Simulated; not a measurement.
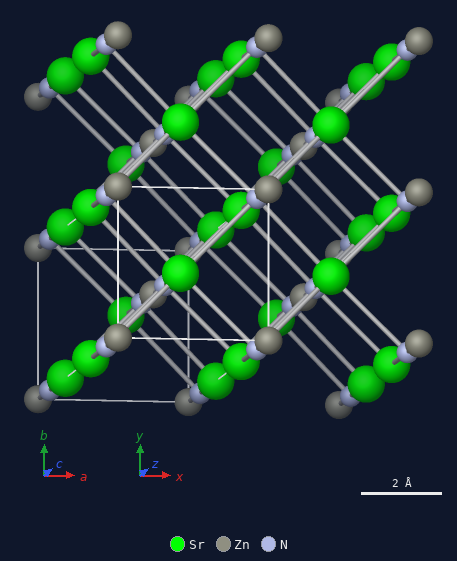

A scan of solid Sr2ZnN2 (I4/mmm): the cell is strained equally along x and y, with the atoms kept at their fractional coordinates. x, y and z are the Cartesian axes of the input. The picture shows the reference cell. The picture is a ball-and-stick view of the conventional cell (2 times the calculation's cell), repeated 2 × 2 × 1 with one cell outlined, seen along the c axis, with a slight tilt. Lengths and directions refer to the drawn axes.

Level of theory: DFT LDA, scalar-relativistic, plane waves, PAW. Settings: plane-wave cutoff 420 eV; k-point mesh 10 × 10 × 10; occupations gaussian; smearing width 0.05 eV; no spin polarisation. Energies (free energies at the smearing named) are counted from the cell as listed in its source, which wasn't relaxed.

Input
```yaml
crystal:
  lattice:
    - [-1.9284, 1.9284, 6.4675]
    - [1.9284, -1.9284, 6.4675]
    - [1.9284, 1.9284, -6.4675]
  atoms:
    - { symbol: Sr, position: [0.3409, 0.3409, 0.0] }
    - { symbol: Sr, position: [0.6591, 0.6591, 0.0] }
    - { symbol: Zn, position: [0.0, 0.0, 0.0] }
    - { symbol: "N", position: [0.1449, 0.1449, 0.0] }
    - { symbol: "N", position: [0.8551, 0.8551, 0.0] }
basis:
  ecutwfc: 420
kpoints:
  mp_grid: { grid: [10, 10, 10] }
hamiltonian:
  xc: lda
scf:
  occupations: { method: gaussian, width: 0.05 }
output:
  forces: true
  stress: true
  eigenvalues: true
```

> Give the energy at each point (the strain: −0.040, −0.020, 0.000, 0.010, 0.030, 0.040).

```tsv
strain	energy change (meV/atom)
−0.040	−7.8
−0.020	−12.3
0.000	0.0
0.010	11.4
0.030	43.0
0.040	62.5
```

Of the computed points the lowest is at the strain −0.02, −12.3 meV/atom. The end points stand at −7.8 meV/atom (−0.04) and 62.5 meV/atom (0.04). The unrelaxed reference is under a pressure of −6.2 GPa, which tilts the curve. The distortion keeps the space group I4/mmm. At the strain −0.04 the cell of the drawing goes a 3.857 → 3.703 Å, b 3.857 → 3.703 Å.

Time and hardware: 6 of the runs behind this (LDA single point; inputs of 5 atoms) took 14 to 18 s of wall time each (median 17 s), on one thread (processor not recorded). The program was a development build.
